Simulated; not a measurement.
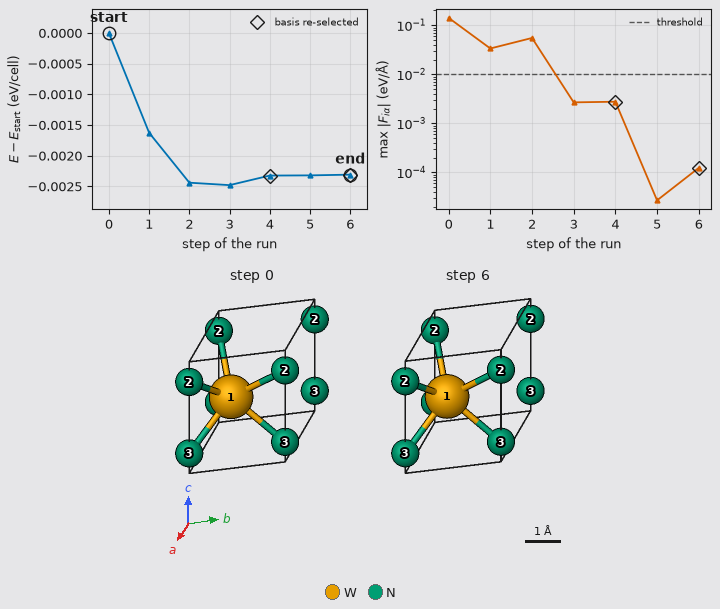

First and last geometry of a relaxation of crystalline WN2 (set up in P-6m2), with the history of the run. A ball-and-stick model of the cell of the calculation, seen from a free direction.

These are results of DFT PBE, scalar-relativistic, plane waves, PAW, not measurements.

Input file:
```yaml
crystal:
  lattice:
    - [2.8225330182, 2.8e-09, 0.0]
    - [-1.4112665115, 2.4443852954, 0.0]
    - [0.0, 0.0, 3.8245132444]
  atoms:
    - { symbol: W, position: [0.6666666667, 0.3333333333, 0.5] }
    - { symbol: "N", position: [0.0, 0.0, 0.8201511357] }
    - { symbol: "N", position: [0.0, 0.0, 0.1798488643] }
basis:
  ecutwfc: 420
kpoints:
  mp_grid: { grid: [12, 12, 8] }
hamiltonian:
  xc: pbe
scf:
  occupations: { method: gaussian, width: 0.02 }
output:
  forces: true
  stress: true
  eigenvalues: true
relax:
  adjacent_minimum: "off"
  f_tol: 0.01
  max_steps: 30
  cell: { stress_tol: 0.1, fix: [volume] }
```

Launched with:
```bash
dft run input.yaml --threads 1 --pin off --max-ram 2560MiB --backend cpu --events-out ev --progress --plain --runs-dir out
```

What do the curves and the structures tell?

Answer. It converged. After 4 accepted moves (6 points after the start) the energy has fallen by 2.3 meV per cell of the calculation. Largest force component: 0.14 eV/Å at the start, 0.00012 eV/Å at the end. Pressure: 40.41 GPa at the start and 39.53 GPa at the end. At 2 points the geometry stayed and the basis and grid were re-selected for the new cell (energy shift of 0.2 meV per cell of the calculation at most each time). No atom moves by more than 0.005 Å relative to the cell. The drawn cell changes at constant volume: a = b 2.823 → 2.816 Å (−0.2 %), c 3.825 → 3.843 Å (+0.5 %). Among the contacts that change: W1–W1 2.823 → 2.816 Å. The space group stays P-6m2 (No. 187). Cost: 53 s on 1 thread of Intel(R) Xeon(R) Processor @ 2.50GHz (Skylake/Cascade Lake), on a shared host, peak memory 0.37 GiB.

```tsv
step	E − E(0), meV/atom	largest force component, eV/Å	pressure, GPa	note
0	0.00	0.1414	40.41	
1	-0.54	0.0336	39.04	
2	-0.81	0.0551	39.53	
3	-0.83	0.0027	39.51	
4	-0.77	0.0028	39.50	same geometry, new basis
5	-0.77	0.0000	39.53	
6	-0.77	0.0001	39.53	same geometry, new basis
```
